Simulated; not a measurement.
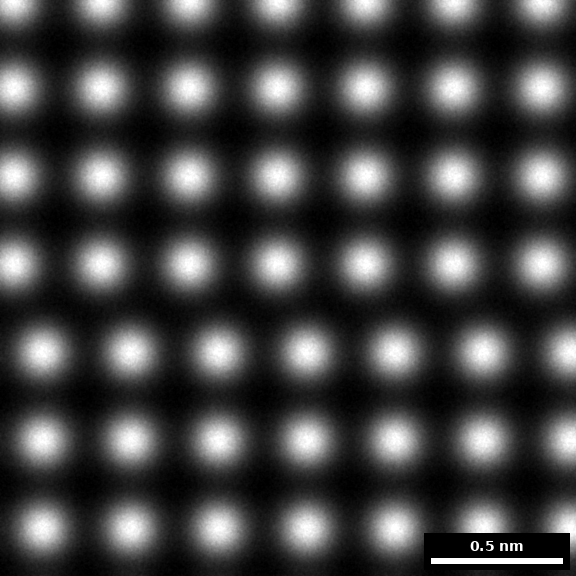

Integrated-DPC-like image of Ba (Im-3m, No. 229) along [001]. Simulated as the projected potential of neutral atoms (B = 0.5 Å²) blurred by a 1.30 Å probe, the thin-sample limit of integrated differential phase contrast. Shot noise was added.

One planar defect was built into the perfect crystal by geometry alone, without relaxation. Host structure: the end point of a relaxation with DFT, LDA (PW92), plane waves (420 eV) with PAW, scalar-relativistic.

Find the planar defect and say what kind it is.

A planar fault (a stacking fault) runs horizontally about 12 Å below the top edge. The part above it is shifted along the boundary by 2/3 of the 3.36 Å repeat of the rows (2.2 Å to the right, the same as 1.1 Å to the left); both parts keep the same orientation.

Run time: a run of the calculation behind this needed 3 s on 4 threads (processor not recorded). The program was a development build.
